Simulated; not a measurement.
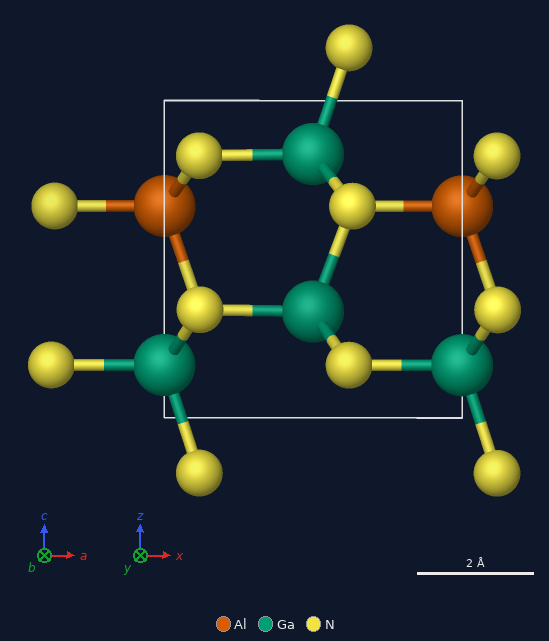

A scan of a crystal of AlGa$_{3}$N$_{4}$ (Pm): the cell is strained equally along x and y and separately along z, with the atoms kept at their fractional coordinates. x, y and z are the Cartesian axes of the input. The picture shows the reference cell. A ball-and-stick model of the cell of the calculation, seen along the b axis.

Computed with an electronic-structure code, DFT r2SCAN, scalar-relativistic, plane waves, PAW. Settings: plane-wave cutoff 500 eV; k-point mesh 6 × 8 × 4; occupations gaussian; smearing width 0.05 eV; no spin polarisation. Energies (free energies at the smearing named) are counted from the relaxed crystal.

```xyz
8
Lattice="5.1389 0.0000 0.0000 0.0000 3.1634 0.0000 -0.0037 0.0000 5.4770" Properties=species:S:1:pos:R:3 pbc="T T T"
Al    0.0005    1.5817    3.6548
Ga    2.5640    1.5817    1.8351
Ga    2.5625    0.0000    4.5539
Ga    5.1376    0.0000    0.9102
N     0.6124    1.5817    1.8655
N     0.5999    0.0000    4.5236
N     3.1867    0.0000    0.9103
N     3.2440    1.5817    3.6546
```

Predict the energy profile on a grid with rows −0.030, −0.015, 0.000, 0.015, 0.030 and columns −0.030, −0.015, 0.000, 0.015, 0.030 (strain along x and y; strain along z).

Answer. Rows: strain along x and y; columns: strain along z; values in meV/atom.

```csv
,−0.030,−0.015,0.000,0.015,0.030
−0.030,62.2,44.7,35.1,32.8,36.8
−0.015,29.0,14.8,8.4,9.0,15.9
0.000,14.6,3.5,0.0,3.3,12.7
0.015,17.0,8.7,7.7,13.5,25.1
0.030,33.9,28.2,29.7,37.7,51.4
```

In pairs of (strain along x and y; strain along z): the lowest computed point lies at (0.000, 0.000) (0.0 meV/atom), the highest at (−0.030, −0.030) (62.2 meV/atom). The valley is tilted: raising the in-plane strain is made harder by raising the strain along z. Over the ranges scanned the energy rises more along the first axis, the in-plane strain. The pressure runs from −14.8 GPa at (0.030, 0.030) to 22.2 GPa at (−0.030, −0.030).

As a map, interpolated between the computed points (dots):

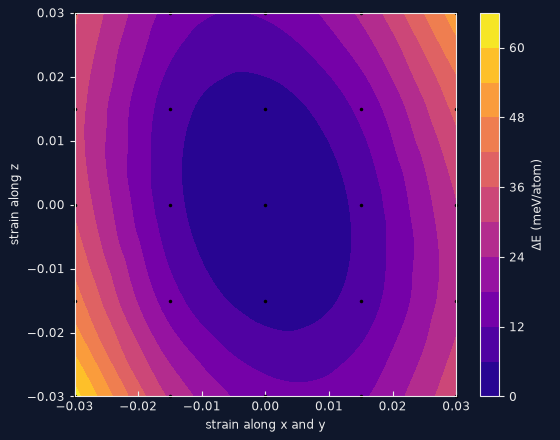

Run times: 25 of the runs behind this (r2SCAN single point; inputs of 8 atoms) took 6.2 to 11 s of wall time each (median 7 s), on 2 threads of AMD EPYC 9R45 (Zen 5). Launch command: `dft run input.yaml --threads 2 --pin off --max-ram 5120MiB --backend cpu --events-out ev --progress --plain --runs-dir out`. The hosts were shared, so the times are rough. The program was a development build.
